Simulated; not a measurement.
## MgO: a changed input and its effect

System: MgO (4 atoms in the cell).
Method of the first run: DFT PBE, scalar-relativistic, plane waves, PAW, no spin polarisation.

The structure derives from a Materials Project entry. Text and figures count atoms from 1; the logs count them from 0 in places.

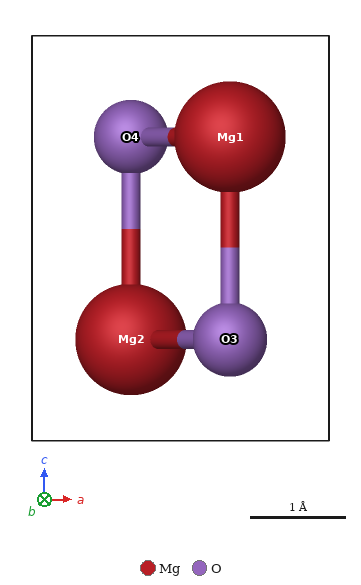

**Figure 1.** The input geometry (ball-and-stick view of the cell of the calculation, along the b axis; atoms are numbered from 1 in the order of the input). Near neighbours in the crystal (not all of them lie inside the picture): Mg has 5 O at 2.08 to 2.13 Å; O has 5 Mg at 2.08 to 2.13 Å.

**Input, the first run**
```yaml
crystal:
  lattice:
    - [3.6089240446, 0.0, 0.0]
    - [-1.8044620223, 3.1254199029, 0.0]
    - [0.0, 0.0, 4.2622287506]
  atoms:
    - { symbol: Mg, position: [0.66666667, 0.33333333, 0.75] }
    - { symbol: Mg, position: [0.33333333, 0.66666667, 0.25] }
    - { symbol: O, position: [0.66666667, 0.33333333, 0.25] }
    - { symbol: O, position: [0.33333333, 0.66666667, 0.75] }
basis:
  ecutwfc: 420
kpoints:
  mp_grid: { grid: [9, 9, 6] }
hamiltonian:
  xc: pbe
scf:
  occupations: { method: gaussian, width: 0.02 }
output:
  forces: true
  stress: true
  eigenvalues: true
```

Hardware: 1 thread of an Arm (aarch64) CPU, shared host.

**Output, shortened to warnings, some set-up lines, iterations and results (the first run)**
```
Basis set: ecut = 420 eV, 927 PW (Γ), exchange–correlation on 50×50×60 points (8 copies of the dense FFT grid, shifted against one another)
Symmetry: 24 space group operations
k-points: 48 of 486
Initial density: superposition of atomic densities (neutral atoms: chi_scale 0, normalization atom), corrected by the library's trained network
[...]
SCF iter   1: F=—  HF=-4988.083591 eV  |F-HF|=—  |Δ(HF+E_count)|=         —  Δρ=1.19e-3  dr2=3.57e-4  ethr=1.77e-3  ⟨swp⟩=6.0  Hψ=4431  notcnv=0
SCF iter   2: F=—  HF=-4988.084127 eV  |F-HF|=—  |Δ(HF+E_count)|=   5.36e-4  Δρ=5.62e-4  dr2=8.21e-5  ethr=1.11e-6  ⟨swp⟩=2.4  Hψ=2382  notcnv=0
SCF iter   3: F=—  HF=-4988.084798 eV  |F-HF|=—  |Δ(HF+E_count)|=   6.72e-4  Δρ=3.08e-4  dr2=2.96e-5  ethr=2.56e-7  ⟨swp⟩=3.0  Hψ=1839  notcnv=0
SCF iter   4: F=—  HF=-4988.084850 eV  |F-HF|=—  |Δ(HF+E_count)|=   5.14e-5  Δρ=5.54e-5  dr2=8.21e-7  ethr=9.25e-8  ⟨swp⟩=2.2  Hψ=1440  notcnv=0
SCF iter   5: F=—  HF=-4988.084850 eV  |F-HF|=—  |Δ(HF+E_count)|=   1.87e-7  Δρ=2.87e-5  dr2=2.62e-7  ethr=2.57e-9  ⟨swp⟩=2.0  Hψ=1728  notcnv=0
SCF iter   6: F=-4988.084850 eV  HF=-4988.084850 eV  |F-HF|=1.46e-8  |Δ(HF+E_count)|=   1.34e-7  Δρ=4.17e-6  dr2=8.88e-9  ethr=3.13e-10  ⟨swp⟩=5.1  Hψ=3896  notcnv=0
SCF 1 converged in 6 iterations: F = -4988.084850 eV  dr2 = 8.88e-9
SCF converged after 6 iterations
Free energy (F): -4988.084850 eV
Harris-Foulkes:  -4988.084850 eV  (|F-HF|=1.46e-8)
Internal energy: -4988.084850 eV  (E = F + TS)
E sigma→0 (E₀):  -4988.084850 eV
Fermi energy:    6.785678 eV
--- Per-component energies (eV) ---
  E_band       = -677.089581
  E_kinetic    = 505.985280
  E_local      = -3754.149297  (includes V_loc(G=0)·N_el)
  E_nonlocal   = 285.533356
  E_hartree    = 1339.216105
  E_xc         = -208.455454
  E_vxc        = -266.906252  (∫ρ·V_xc dr)
  E_paw        = -900.310780  (= ΣΔE_a)
  E_vpaw       = -125.989251  (= ΣTr[D̂ρ^β])
  E_aug_tail   = 0.004999  (compensation charges beyond the density's cutoff)
  E_ewald      = -2255.909058
  E_smearing   = -0.000000  (= −TS)
  E_closure    = -0.000000  (closes the sum)
  Σ components = -4988.084850   (vs F -4988.084850, Δ=0.00e0)
--- Forces (eV/Å), atoms counted from 1 ---
  atom   1  Mg    -0.00000000     0.00000000     0.00000000
  atom   2  Mg    -0.00000000     0.00000000     0.00000000
  atom   3  O      0.00000000     0.00000000     0.00000000
  atom   4  O      0.00000000     0.00000000     0.00000000
  max |Σ_I F_I| component: 1.50e-17 eV/Å
--- Stress (GPa, compression-positive) ---
       -6.583401       0.000000       0.000000
        0.000000      -6.583401       0.000000
        0.000000       0.000000      -4.756875
  P = ⅓ Tr σ = -5.9746 GPa (-59.746 kbar)
```

For the second run the input was changed thus:
```diff
-    - [3.6089240446, 0.0, 0.0]
-    - [-1.8044620223, 3.1254199029, 0.0]
-    - [0.0, 0.0, 4.2622287506]
+    - [3.4863778627, 0.0, 0.0]
+    - [-1.7431889314, 3.0192917963, 0.0]
+    - [0.0, 0.0, 4.17804122]
-    - { symbol: O, position: [0.33333333, 0.66666667, 0.75] }
+    - { symbol: O, position: [0.3462407089, 0.66666667, 0.75] }
```

Predict how the results change.

With the same functional and potentials, the second run lies 5.6 meV per atom lower. The gap on the mesh goes from 3.04 to 3.45 eV. The pressure goes from −5.97 to 4.64 GPa. The largest force goes from 0.000 to 0.488 eV/Å. The volume per atom goes from 12.02 to 10.99 Å³. The number of SCF iterations is the same. The irreducible k-points go from 48 to 164. The plane waves at Γ go from 927 to 823.

**Output, shortened to warnings, some set-up lines, iterations and results (the second run)**
```
Basis set: ecut = 420 eV, 823 PW (Γ), exchange–correlation on 48×48×60 points (8 copies of the dense FFT grid, shifted against one another)
Symmetry: 2 space group operations
k-points: 164 of 486 (time reversal used)
Initial density: superposition of atomic densities (neutral atoms: chi_scale 0, normalization atom), corrected by the library's trained network
[...]
SCF iter   1: F=—  HF=-4988.106393 eV  |F-HF|=—  |Δ(HF+E_count)|=         —  Δρ=1.19e-3  dr2=2.76e-4  ethr=1.77e-3  ⟨swp⟩=6.0  Hψ=15424  notcnv=0
SCF iter   2: F=—  HF=-4988.106510 eV  |F-HF|=—  |Δ(HF+E_count)|=   1.16e-4  Δρ=5.96e-4  dr2=7.63e-5  ethr=8.62e-7  ⟨swp⟩=2.3  Hψ=7843  notcnv=0
SCF iter   3: F=—  HF=-4988.107037 eV  |F-HF|=—  |Δ(HF+E_count)|=   5.28e-4  Δρ=2.50e-4  dr2=1.91e-5  ethr=2.39e-7  ⟨swp⟩=3.0  Hψ=6525  notcnv=0
SCF iter   4: F=—  HF=-4988.107061 eV  |F-HF|=—  |Δ(HF+E_count)|=   2.35e-5  Δρ=5.03e-5  dr2=7.85e-7  ethr=5.98e-8  ⟨swp⟩=2.6  Hψ=5636  notcnv=0
SCF iter   5: F=—  HF=-4988.107061 eV  |F-HF|=—  |Δ(HF+E_count)|=   3.67e-7  Δρ=4.07e-5  dr2=4.69e-7  ethr=2.45e-9  ⟨swp⟩=2.0  Hψ=5904  notcnv=0
SCF iter   6: F=-4988.107061 eV  HF=-4988.107061 eV  |F-HF|=1.88e-8  |Δ(HF+E_count)|=   5.76e-8  Δρ=6.43e-6  dr2=1.42e-8  ethr=3.13e-10  ⟨swp⟩=3.0  Hψ=12262  notcnv=0
SCF 1 converged in 6 iterations: F = -4988.107061 eV  dr2 = 1.42e-8
SCF converged after 6 iterations
Free energy (F): -4988.107061 eV
Harris-Foulkes:  -4988.107061 eV  (|F-HF|=1.88e-8)
Internal energy: -4988.107061 eV  (E = F + TS)
E sigma→0 (E₀):  -4988.107061 eV
Fermi energy:    7.939225 eV
--- Per-component energies (eV) ---
  E_band       = -645.551239
  E_kinetic    = 510.529124
  E_local      = -3647.521051  (includes V_loc(G=0)·N_el)
  E_nonlocal   = 285.888077
  E_hartree    = 1299.539988
  E_xc         = -209.916821
  E_vxc        = -268.898414  (∫ρ·V_xc dr)
  E_paw        = -899.953866  (= ΣΔE_a)
  E_vpaw       = -124.634821  (= ΣTr[D̂ρ^β])
  E_aug_tail   = 0.004992  (compensation charges beyond the density's cutoff)
  E_ewald      = -2326.677504
  E_smearing   = -0.000000  (= −TS)
  E_closure    = -0.000000  (closes the sum)
  Σ components = -4988.107061   (vs F -4988.107061, Δ=0.00e0)
--- Forces (eV/Å), atoms counted from 1 ---
  atom   1  Mg     0.33031565    -0.03116150    -0.00000000
  atom   2  Mg     0.07173997     0.00018203     0.00000000
  atom   3  O      0.08435407    -0.00316209    -0.00000000
  atom   4  O     -0.48639152     0.03414046     0.00000000
  max |Σ_I F_I| component: 1.82e-5 eV/Å
--- Stress (GPa, compression-positive) ---
        4.365337      -1.522124       0.000000
       -1.522127       4.270455       0.000000
        0.000000       0.000000       5.274500
  P = ⅓ Tr σ = 4.6368 GPa (46.368 kbar)
```

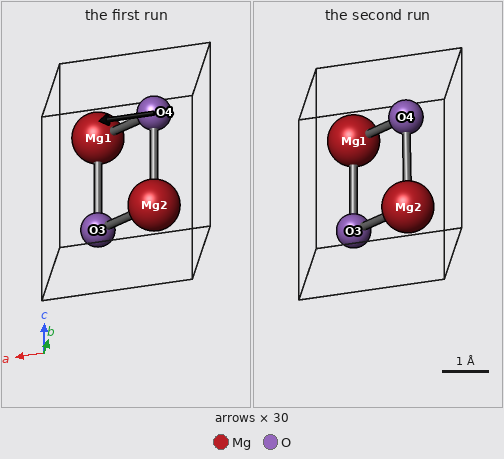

**Figure 2.** The two input geometries at one scale (ball-and-stick view of the cell of the calculation, seen at an oblique angle). The black arrows on the first give the shifts of the atoms relative to the cell, magnified 30 times. The atom that moves furthest relative to the cell is O4 (0.045 Å). Mg stays in place. The volume changes by −8.5 %, with a = b 3.609 → 3.486 Å (−3.4 %), c 4.262 → 4.178 Å (−2.0 %). Among the contacts that change: Mg1–O4 2.084 → 1.974 Å, Mg1–O3 2.131 → 2.089 Å.

**The two runs side by side**

| quantity | the first run | the second run |
| --- | --- | --- |
| outcome | converged | converged |
| free energy per atom (eV) | −1247.0212 | −1247.0268 |
| gap on the mesh (eV) | 3.04 | 3.45 |
| pressure (GPa) | −5.97 | 4.64 |
| volume per atom (Å³) | 12.02 | 10.99 |
| largest force (eV/Å) | 0.000 | 0.488 |
| SCF iterations | 6 | 6 |
| irreducible k-points | 48 | 164 |
| plane waves at Γ | 927 | 823 |
| wall time (shared host) | 2.6 s | 13 s |

For the first run: The cell is under a tension of 6.0 GPa at this level, so it is not at its volume of zero pressure.
